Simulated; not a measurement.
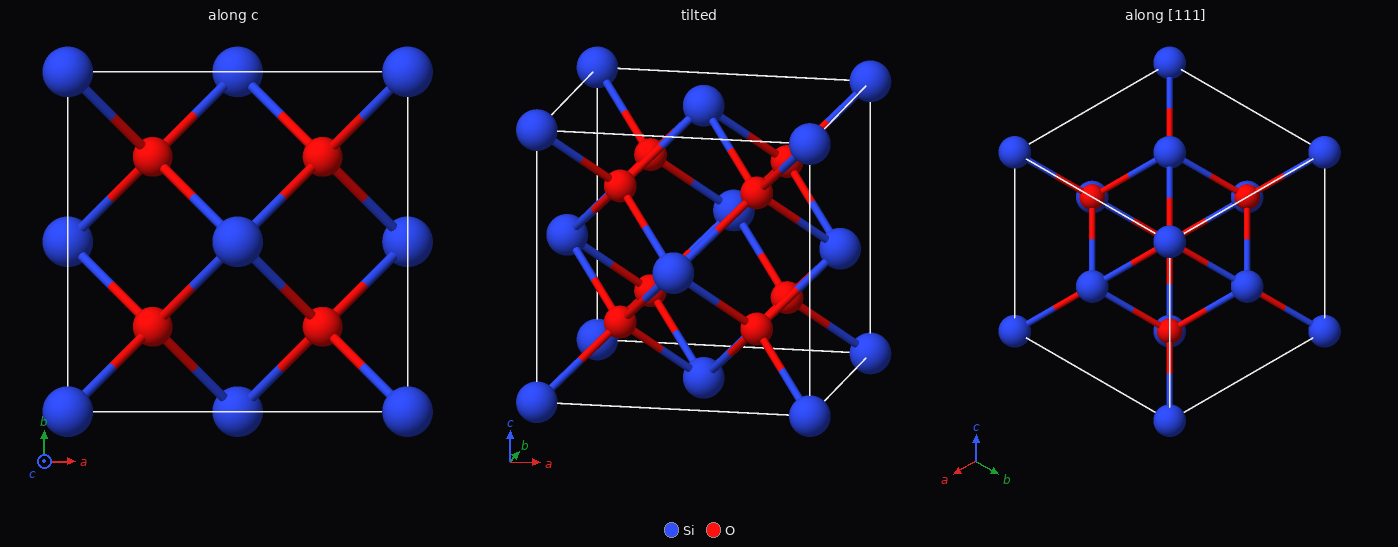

Structure drawing (ball-and-stick), viewed along the c axis, slightly off an axis and along [111]. One conventional unit cell is framed, with atoms on its boundary repeated.

The lattice constants are a = 4.528 Å, b = 4.528 Å, c = 4.528 Å, α = 90.00°, β = 90.00°, γ = 90.00°.

Sticks mark O–Si up to 2.05 Å (cut-off distances).

Question: What ratio of elements does the structure have?

Answer: SiO$_{2}$. The cell holds 4 Si, 8 O, counting shared atoms by their share.

Question: To which lattice type does it belong?

Answer: Face-centred cubic.

Question: What space-group symmetry does the structure have?

Answer: Fm-3m (No. 225), with Si on 4a and O on 8c.

Question: How many neighbours does O have, and of what kind?

Answer: Four Si in a tetrahedral arrangement at about 2.0 Å.

Question: What extended units do the bonds make?

Answer: The bonds build a three-dimensional framework.

Starting structure: a structure listed in the Materials Project, with elements exchanged, so it need not be a known form of the compound. Atoms and cell were optimised with DFT r2SCAN, scalar-relativistic, plane waves, PAW.

A run of the r2SCAN cell relaxation behind this (3 atoms in its input) took 3.2 s of wall time on one thread of Intel Xeon Platinum 8488C (Sapphire Rapids), with a peak memory of 0.41 GiB. The command was `dft run input.yaml --threads 1 --pin off --max-ram 2560MiB --backend cpu --events-out ev --progress --plain --runs-dir out`. The host was shared, and the program was a development build.
